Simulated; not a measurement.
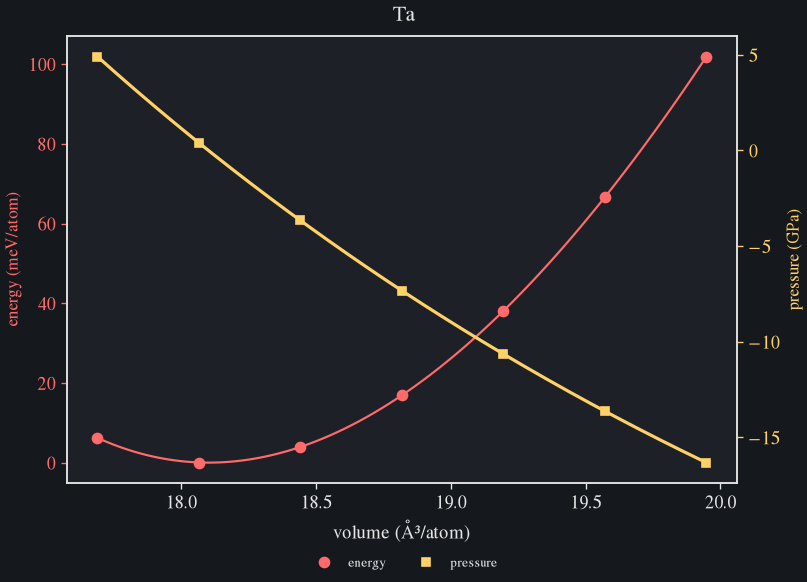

How it was computed, with an electronic-structure code: plane-wave DFT, no spin polarisation; energies at scaled volumes of the given cell, shape and fractions fixed, counted from the fit's minimum, third-order Birch-Murnaghan fit. Level: PBEsol.

k mesh 11×11×5; occupations Fermi–Dirac; smearing width 0.05 eV; potentials built-in PAW; wave cutoff 420 eV; density cutoff 1680 eV.

Cell as given: a = 2.900 Å, b = 2.900 Å, c = 5.166 Å, α = 90.00°, β = 90.00°, γ = 120.00°; 2 atoms.

Caption: Energy and pressure against volume for Ta, space group P6_3/mmc (No. 194).

A third-order Birch–Murnaghan fit gives V0 = 18.10 Å³/atom, B0 = 204 GPa and B′ = 4.0. The energy is 6 meV/atom at volume 17.69 Å³/atom and 102 meV/atom at 19.95 Å³/atom; the lowest computed point is at volume 18.07 Å³/atom (0 meV/atom), and no other minimum shows. The pressure falls from 4.91 GPa at volume 17.69 Å³/atom to −16.32 GPa at 19.95 Å³/atom, and changes sign near 18.10 Å³/atom.

Keep in mind: the atomic fractions, and in a volume scan the shape, are frozen while scaling, which makes layered, chain and framework solids too stiff.

Timing: a run of the PBEsol equation of state behind this (2 atoms in its input) took 10 s of wall time on one thread of Intel Xeon at 2.3 GHz. The host was shared with other jobs. The program was a development build.
